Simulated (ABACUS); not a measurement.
# Electronic-structure run of KF (part 1 of 2)

KF (Fm-3m, 2 atoms in the cell), computed with Kohn-Sham DFT of a periodic cell, LDA, PseudoDojo NC SR 0.4.1 LDA stringent, no spin polarisation (ABACUS 3.10.1).

The structure derives from an entry of the Crystallography Open Database.

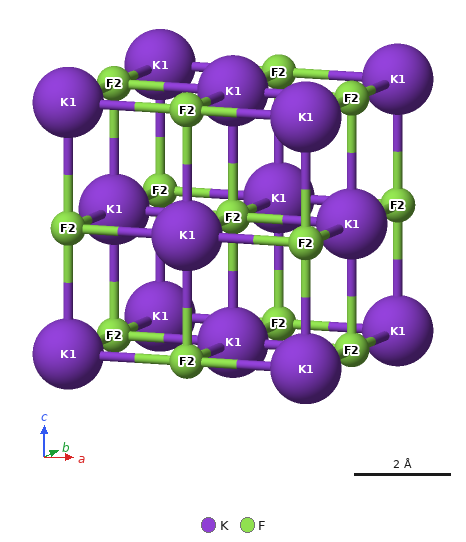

Figure 1. The input geometry (ball-and-stick view of the cell 4 times as large as that of the calculation, set on its symmetry axes, seen slightly off an axis; atoms are numbered from 1 in the order of the input). An atom can appear more than once, as a periodic image. Near neighbours in the periodic cell (some may lie outside the picture): K has 6 F at 2.67 Å; F has 6 K at 2.67 Å.

Input file
```python
"""ABACUS run from a structure file: ASE reads it, the script writes STRU, KPT and INPUT."""
import re
import subprocess
from ase.io import read
from ase.units import Bohr

atoms = read("KF.xyz")
atoms = atoms[(-atoms.numbers).argsort(kind="stable")]  # ABACUS lists atoms element by element
pseudo = {'K': 'K.upf', 'F': 'F.upf'}
orbital = {}
magmoms = None
kmesh = [7, 7, 7]
params = {
    'suffix': 'KF',
    'calculation': 'scf',
    'basis_type': 'pw',
    'pseudo_dir': './',
    'symmetry': 1,
    'dft_functional': 'pz',
    'ecutwfc': 84,
    'pseudo_rcut': 7,
    'nspin': 1,
    'nbands': 18,
    'ks_solver': 'dav',
    'smearing_method': 'fd',
    'smearing_sigma': 0.00367493,
    'scf_thr': 1e-08,
    'scf_nmax': 100,
    'mixing_type': 'broyden',
    'mixing_beta': 0.7,
    'cal_force': 1,
    'cal_stress': 1,
    'out_chg': 1,
    'kpar': 4,
}

symbols = atoms.get_chemical_symbols()
elements = list(dict.fromkeys(symbols))
lines = ["ATOMIC_SPECIES"] + [f"{e} {atoms.get_masses()[symbols.index(e)]:.4f} {pseudo[e]}" for e in elements]
if orbital:
    lines += ["", "NUMERICAL_ORBITAL"] + [orbital[e] for e in elements]
lines += ["", "LATTICE_CONSTANT", f"{1 / Bohr:.10f}", "", "LATTICE_VECTORS"]
lines += [" ".join(f"{x:.10f}" for x in v) for v in atoms.cell]
lines += ["", "ATOMIC_POSITIONS", "Direct"]
for e in elements:
    lines += ["", e, "0.0", str(symbols.count(e))]
    for i, p in enumerate(atoms.get_scaled_positions(wrap=False)):
        if symbols[i] == e:
            mag = "" if magmoms is None else " mag " + " ".join(str(x) for x in (magmoms[i] if isinstance(magmoms[i], list) else [magmoms[i]]))
            lines.append(" ".join(f"{x:.10f}" for x in p) + " 1 1 1" + mag)
open("STRU", "w").write("\n".join(lines) + "\n")
open("KPT", "w").write("K_POINTS\n0\nGamma\n%d %d %d 0 0 0\n" % tuple(kmesh))
open("INPUT", "w").write("INPUT_PARAMETERS\n" + "".join(f"{k:<20s}{v}\n" for k, v in params.items()))

done = subprocess.run(['mpirun', '-np', '4', 'abacus'])
if done.returncode:
    raise SystemExit(done.returncode)
log = open("OUT.KF/running_scf.log").read()
print("final energy (eV):", re.findall(r"FINAL_ETOT_IS (\S+)", log))
```

File KF.xyz
```
2
Lattice="0.0000000000 2.6718500000 2.6718500000 2.6718500000 0.0000000000 2.6718500000 2.6718500000 2.6718500000 0.0000000000" Properties=species:S:1:pos:R:3 pbc="T T T"
K      0.0000000000      0.0000000000      0.0000000000
F      2.6718500000      2.6718500000      2.6718500000
```

File INPUT
```
INPUT_PARAMETERS
suffix              KF
calculation         scf
basis_type          pw
pseudo_dir          ./
symmetry            1
dft_functional      pz
ecutwfc             84
pseudo_rcut         7
nspin               1
nbands              18
ks_solver           dav
smearing_method     fd
smearing_sigma      0.00367493
scf_thr             1e-08
scf_nmax            100
mixing_type         broyden
mixing_beta         0.7
cal_force           1
cal_stress          1
out_chg             1
kpar                4
```

File STRU
```
ATOMIC_SPECIES
K 39.0983 K.upf
F 18.9984 F.upf

LATTICE_CONSTANT
1.8897261258

LATTICE_VECTORS
0.0000000000 2.6718500000 2.6718500000
2.6718500000 0.0000000000 2.6718500000
2.6718500000 2.6718500000 0.0000000000

ATOMIC_POSITIONS
Direct

K
0.0
1
0.0000000000 0.0000000000 -0.0000000000 1 1 1

F
0.0
1
0.5000000000 0.5000000000 0.5000000000 1 1 1
```

File KPT
```
K_POINTS
0
Gamma
7 7 7 0 0 0
```

Machine: 4 threads of Intel Xeon (Granite Rapids), 64 GiB of memory available, shared host.

Launched with:
```bash
OMP_NUM_THREADS=1 python run_abacus.py > log
```

The program's output
```
ABACUS v3.10.1

               Atomic-orbital Based Ab-initio Computation at UStc

 ------------------------------------------------------------------------------------

 READING GENERAL INFORMATION
                           global_out_dir = OUT.KF/
                           global_in_card = INPUT
                               pseudo_dir = ./
                              orbital_dir =
                                    DSIZE = 4
                                    GSIZE = 1

 READING UNITCELL INFORMATION
                                    ntype = 2
                  lattice constant (Bohr) = 1.88973
              lattice constant (Angstrom) = 1

 READING ATOM TYPE 1
                               atom label = K
                      L=0, number of zeta = 1
                      L=1, number of zeta = 1
                      L=2, number of zeta = 1
             number of atom for this type = 1

 READING ATOM TYPE 2
                               atom label = F
                      L=0, number of zeta = 1
                      L=1, number of zeta = 1
                      L=2, number of zeta = 1
             number of atom for this type = 1

                        TOTAL ATOM NUMBER = 2
DIRECT COORDINATES
    atom                   x                   y                   z     mag                  vx                  vy                  vz
taud_K1            0.0000000000        0.0000000000        0.0000000000  0.0000        0.0000000000        0.0000000000        0.0000000000
taud_F1            0.5000000000        0.5000000000        0.5000000000  0.0000        0.0000000000        0.0000000000        0.0000000000

                          Volume (Bohr^3) = 257.432
                             Volume (A^3) = 38.1475

 Lattice vectors: (Cartesian coordinate: in unit of a_0)
                   +0            +2.67185            +2.67185
             +2.67185                  +0            +2.67185
             +2.67185            +2.67185                  +0
 Reciprocal vectors: (Cartesian coordinate: in unit of 2 pi/a_0)
            -0.187136           +0.187136           +0.187136
            +0.187136           -0.187136           +0.187136
            +0.187136           +0.187136           -0.187136
 The esolver type has been set to : ksdft_pw

                PAO radial cut off (Bohr) = 7

 Read in pseudopotential file is K.upf
                     pseudopotential type = NC
          exchange-correlation functional = SLAPWNOGXNOGC
                 nonlocal core correction = 1
                        valence electrons = 9
                                     lmax = 2
                           number of zeta = 3
                     number of projectors = 6
                           L of projector = 0
                           L of projector = 0
                           L of projector = 1
                           L of projector = 1
                           L of projector = 2
                           L of projector = 2
 XC functional updated to : pz
          exchange-correlation functional = PZ
                PAO radial cut off (Bohr) = 7

 Read in pseudopotential file is F.upf
                     pseudopotential type = NC
          exchange-correlation functional = SLA PW NOGXNOGC
                 nonlocal core correction = 1
                        valence electrons = 7
                                     lmax = 2
                           number of zeta = 2
                     number of projectors = 5
                           L of projector = 0
                           L of projector = 0
                           L of projector = 1
                           L of projector = 1
                           L of projector = 2
 XC functional updated to : pz
          exchange-correlation functional = PZ
     initial pseudo atomic orbital number = 9

 SETUP THE ELECTRONS NUMBER
             electron number of element K = 9
       total electron number of element K = 9
             electron number of element F = 7
       total electron number of element F = 7
            AUTOSET number of electrons:  = 16
                           occupied bands = 8
                                   NBANDS = 18
                                   NLOCAL = 18

%%%%%%%%%%%%%%%%%%%%%%%%%%%%%%%%%%%%%%%%%%%%%%%%%%%%%%%%%%%%%%%%%%%%%%%%%%%%%%%%%%%%%%%%%%%%%%%%%%%%%%%%%%
 Warning: the number of valence electrons in pseudopotential > 1 for K: [Ar] 4s1
 Pseudopotentials with additional electrons can yield (more) accurate outcomes, but may be less efficient.
 If you're confident that your chosen pseudopotential is appropriate, you can safely ignore this warning.
%%%%%%%%%%%%%%%%%%%%%%%%%%%%%%%%%%%%%%%%%%%%%%%%%%%%%%%%%%%%%%%%%%%%%%%%%%%%%%%%%%%%%%%%%%%%%%%%%%%%%%%%%%

 SETUP THE PLANE WAVE BASIS
 energy cutoff for charge/potential (unit:Ry) = 336
            fft grid for charge/potential = [ 45, 45, 45 ]
                        fft grid division = [ 1, 1, 1 ]
        big fft grid for charge/potential = [ 45, 45, 45 ]
                                     nbxx = 91125
                                     nrxx = 91125

 SETUP PLANE WAVES FOR CHARGE/POTENTIAL
                    number of plane waves = 26717
                         number of sticks = 1177

 PARALLEL PW FOR CHARGE/POTENTIAL
     PROC   COLUMNS(POT)             PW
        1           1177          26717
 --------------- sum -------------------
        1           1177          26717
                            number of |g| = 292
                                  max |g| = 30.3623
                                  min |g| = 0

----------- Double Check Mixing Parameters Begin ------------
mixing_type: broyden
mixing_beta: 0.7
mixing_gg0: 1
mixing_gg0_min: 0.1
mixing_ndim: 8
----------- Double Check Mixing Parameters End ------------

 LATTICE VECTORS: (CARTESIAN COORDINATE: IN UNIT OF A0)
                   +0            +2.67185            +2.67185
             +2.67185                  +0            +2.67185
             +2.67185            +2.67185                  +0
                       right hand lattice = 1
                                   NORM_A = 3.77857
                                   NORM_B = 3.77857
                                   NORM_C = 3.77857
                           ALPHA (DEGREE) = 60
                           BETA  (DEGREE) = 60
                           GAMMA (DEGREE) = 60

 The lattice vectors have been changed (STRU_SIMPLE.cif)

(for optimal symmetric configuration:)
                             BRAVAIS TYPE = 3
                     BRAVAIS LATTICE NAME = 03. Cubic F (face-centered)
                                    ibrav = 3
                                    IBRAV = 3
                                  BRAVAIS = FACE CENTERED CUBIC
                       LATTICE CONSTANT A = 5.3437
Original cell was already a primitive cell.
                        ROTATION MATRICES = 48
              PURE POINT GROUP OPERATIONS = 48
                   SPACE GROUP OPERATIONS = 48
                              POINT GROUP = O_h
               POINT GROUP IN SPACE GROUP = O_h

 SETUP K-POINTS
                                    nspin = 1
                   Input type of k points = Monkhorst-Pack(Gamma)
                                   nkstot = 343
                       right hand lattice = 1
(for reciprocal lattice: )
                             BRAVAIS TYPE = 2
                     BRAVAIS LATTICE NAME = 02. Cubic I (body-centered)
                                    ibrav = 2
                       right hand lattice = 1
(for k-lattice: )
                             BRAVAIS TYPE = 2
                     BRAVAIS LATTICE NAME = 02. Cubic I (body-centered)
                                    ibrav = 2
                       right hand lattice = 1
                        ROTATION MATRICES = 48
                               nkstot_ibz = 20
K-POINTS REDUCTION ACCORDING TO SYMMETRY
     IBZ    DIRECT_X    DIRECT_Y    DIRECT_Z  WEIGHT  ibz2bz
       1  0.00000000  0.00000000  0.00000000  0.0029       0
       2  0.14285714  0.14285714  0.14285714  0.0233       1
       3  0.28571429  0.28571429  0.28571429  0.0233       2
       4  0.42857143  0.42857143  0.42857143  0.0233       3
       5  0.14285714  0.14285714  0.00000000  0.0175       8
       6  0.28571429  0.14285714  0.28571429  0.0700       9
       7  0.42857143  0.28571429  0.42857143  0.0700      10
       8 -0.42857143  0.42857143  0.42857143  0.0700      11
       9  0.42857143  0.28571429  0.28571429  0.0700      12
      10  0.28571429  0.14285714  0.14285714  0.0350      13
      11  0.28571429  0.28571429  0.00000000  0.0175      16
      12  0.42857143  0.42857143  0.14285714  0.0700      17
      13 -0.28571429  0.42857143  0.42857143  0.0700      18
      14 -0.42857143  0.28571429  0.28571429  0.0350      19
      15  0.42857143  0.42857143  0.00000000  0.0175      24
      16 -0.14285714  0.42857143  0.42857143  0.0350      25
      17  0.42857143  0.28571429  0.14285714  0.0700      66
      18 -0.42857143  0.42857143  0.28571429  0.1399      67
      19 -0.42857143  0.42857143  0.14285714  0.0700      74
      20 -0.28571429  0.42857143  0.28571429  0.0700      75

                               nkstot now = 20
[... K-POINTS DIRECT COORDINATES: 20 rows ...]

           k-point number in this process = 5
       minimum distributed K point number = 5
[... stars of the k points ...]

[... K-POINTS CARTESIAN COORDINATES: 5 rows ...]

[... K-POINTS DIRECT COORDINATES: 5 rows ...]

 SETUP PLANE WAVES FOR WAVE FUNCTIONS
     energy cutoff for wavefunc (unit:Ry) = 84
              fft grid for wave functions = [ 45, 45, 45 ]
                    number of plane waves = 3839
                         number of sticks = 313

 PARALLEL PW FOR WAVE FUNCTIONS
     PROC   COLUMNS(POT)             PW
        1            313           3839
 --------------- sum -------------------
        1            313           3839

 SETUP NONLOCAL PSEUDOPOTENTIALS IN PLANE WAVE BASIS
 K non-local projectors:
 projector 1 L=0
 projector 2 L=0
 projector 3 L=1
 projector 4 L=1
 projector 5 L=2
 projector 6 L=2
 F non-local projectors:
 projector 1 L=0
 projector 2 L=0
 projector 3 L=1
 projector 4 L=1
 projector 5 L=2
      TOTAL NUMBER OF NONLOCAL PROJECTORS = 31

 Init Non-Local PseudoPotential table :
 Init Non-Local-Pseudopotential done.

                                     npwx = 3383

 Make real space PAO into reciprocal space.
       max mesh points in Pseudopotential = 701
     dq(describe PAO in reciprocal space) = 0.01
                                    max q = 1104

 number of pseudo atomic orbitals for K is 3
WARNING: norm of atomic wavefunction # 2 of atomic type K is 0.999998, renormalized
WARNING: norm of atomic wavefunction # 3 of atomic type K is 0.930208, renormalized
```
